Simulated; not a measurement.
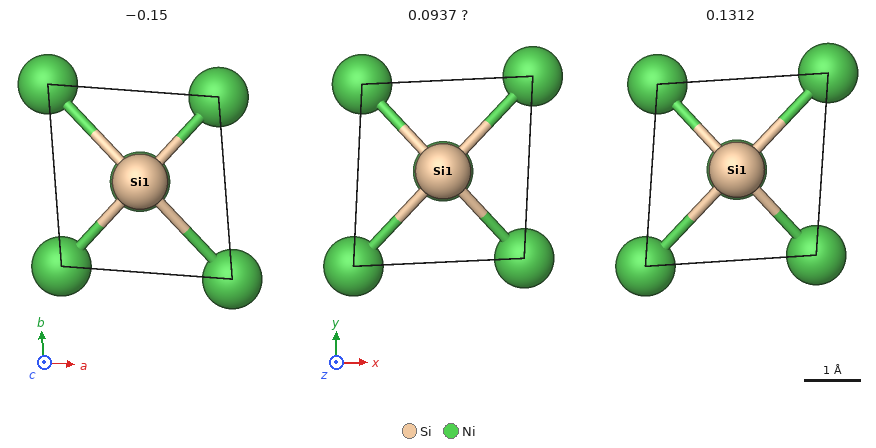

Energy scan for crystalline SiNi (Pmmn), in which the cell is strained in shear in the xy plane, with the atoms kept at their fractional coordinates. x, y and z are the Cartesian axes of the input. The picture is a ball-and-stick view of the cell of the calculation, seen along the c axis.

Method: DFT PBE, scalar-relativistic, plane waves, PAW. (plane-wave cutoff 420 eV; k-point mesh 16 × 14 × 10; occupations gaussian; smearing width 0.15 eV; no spin polarisation). Energies (free energies at the smearing named) are counted from the relaxed crystal.

```csv
engineering shear strain,ΔE (meV/atom)
−0.1500,96.9
−0.0750,23.7
0.0000,0.0
0.0375,5.9
0.0937,?
0.1125,53.7
0.1312,73.5
```

Fill in the missing row.

Answer. A straight line between the two neighbours gives 41.7 meV/atom. A cubic through the four nearest rows (0.0000, 0.0375, 0.1125, 0.1312) gives, with Lagrange weights, (−0.0716)(0.0) + (0.2507)(5.9) + (1.2516)(53.7) + (−0.4306)(73.5) = 37.0 meV/atom. The calculation gives 37.1 meV/atom, so the cubic is 0.1 meV/atom too low and the straight line 4.6 meV/atom too high, as the curve bends upwards here.

The whole profile:

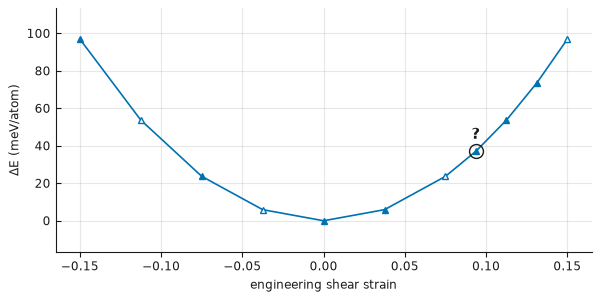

Limits of the set-up: an element that often carries a moment was run without spin polarisation.

Cost: 7 of the runs behind this (PBE single point; inputs of 4 atoms) took 38 to 58 s of wall time each (median 42 s), on one thread of Arm Neoverse V1. Launch command: `dft run input.yaml --threads 1 --pin off --max-ram 2560MiB --backend cpu --events-out ev --progress --plain --runs-dir out`. The hosts were shared with other jobs. The program was a development build.
